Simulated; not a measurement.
TaSeS, space group P3m1 (No. 156), a = 3.433 Å, b = 3.433 Å, c = 6.400 Å, α = 90.00°, β = 90.00°, γ = 120.00°

```csv
site,Wyckoff,x,y,z
Ta,1a,0.0000,0.0000,0.0106
Se,1c,0.6667,0.3333,0.7439
S,1b,0.3333,0.6667,0.2455
```

Geometry: the structure of a calculation's input, shown in its standard cell.

Question: Describe the coordination of Ta.

Answer: TaS3Se3: a slightly distorted octahedron (coordination number 6, S = 0.45; next best trigonal prism, S = 15.2). Bonds: 3 × Ta–S 2.49 Å and 3 × Ta–Se 2.62 Å. The next neighbour, not counted, lies at 3.43 Å.

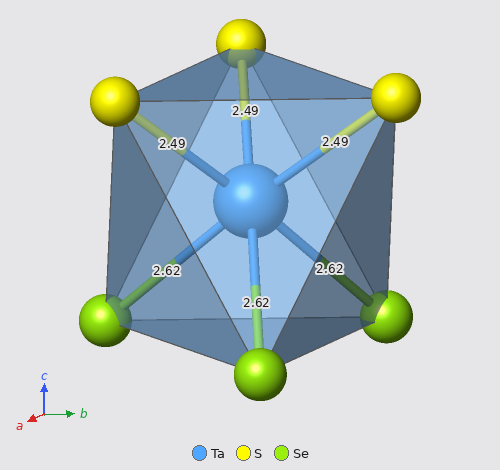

The polyhedron about Ta. The shape measure S (0 to 100) is the computed least-squares distance from an ideal polyhedron; S = 0 means ideal.

The PBE+D3(BJ) cell relaxation behind this (3 atoms in its input) was stopped at its time limit after 2.3 min of wall time on one thread (processor not recorded). The program was a development build.
